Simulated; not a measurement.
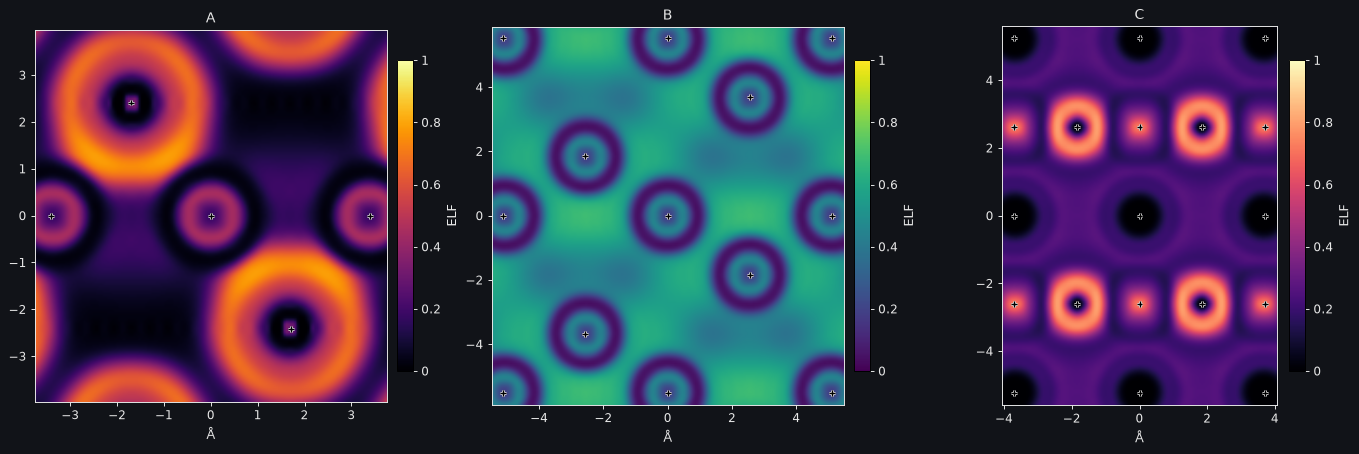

The ELF of 3 systems, each on a plane through atoms (crosses mark nuclei in the plane).

Method: DFT PBEsol, scalar-relativistic, plane waves, PAW.

System 1: MgTe, the (110) plane of the conventional cell. Space group P6₃/mmc; a cell that goes back to a database of computed crystals (as listed there, or changed since), not necessarily the ambient phase.

```xyz
4
Lattice="4.1825 0.0000 0.0000 -2.0913 3.6222 0.0000 0.0000 0.0000 6.8083" Properties=species:S:1:pos:R:3 pbc="T T T"
Mg    0.0000    0.0000    3.4042
Mg    0.0000    0.0000    0.0000
Te    0.0000    2.4148    1.7021
Te    2.0913    1.2074    5.1062
```

System 2: Mg, the (110) plane of the conventional cell. Space group P6₃/mmc; a cell that goes back to a database of computed crystals (as listed there, or changed since), not necessarily the ambient phase.

```
CELL_PARAMETERS angstrom
3.19086 0.00000 0.00000
-1.59543 2.76337 0.00000
0.00000 0.00000 10.24126
ATOMIC_POSITIONS crystal
Mg 0.00000 0.00000 0.00000
Mg 0.33333 0.66667 0.25000
Mg 0.00000 0.00000 0.50000
Mg 0.66667 0.33333 0.75000
```

System 3: ZnNi3N, the (101̄) plane of the conventional cell. Space group Pm-3m; a cell that goes back to a database of computed crystals (as listed there, or changed since), not necessarily the ambient phase; computed without spin polarisation.

```xyz
5
Lattice="3.7101 0.0000 0.0000 0.0000 3.7101 0.0000 0.0000 0.0000 3.7101" Properties=species:S:1:pos:R:3 pbc="T T T"
Zn    0.0000    0.0000    0.0000
Ni    0.0000    1.8550    1.8550
Ni    1.8550    1.8550    0.0000
Ni    1.8550    0.0000    1.8550
N     1.8550    1.8550    1.8550
```

Match each panel to its system.

Panel A is system 1, MgTe: the plane holds Mg and Te. Mg–Te (2.95 Å): the ELF peaks at about 0.80 in the valence shell of Te, 1.4 Å from its nucleus, and is about 0.80 at the midpoint. Panel B is system 2, Mg: the plane holds Mg. Mg–Mg (3.15 Å): the ELF reaches about 0.55 near the midpoint. Panel C is system 3, ZnNi3N: the plane holds Zn, Ni and N. Ni–N (1.86 Å): the ELF peaks at about 0.80 in the valence shell of N, 0.6 Å from its nucleus, and is about 0.30 at the midpoint.

Timing: 3 timed runs behind this (PBEsol cell relaxation; inputs of 4 to 5 atoms) took 18 to 66 s of wall time each, on one thread of Arm Neoverse V1. Launch command: `dft run input.yaml --threads 1 --pin off --max-ram 2560MiB --backend cpu --events-out ev --progress --plain --runs-dir out`. The hosts were shared, and the program was a development build.
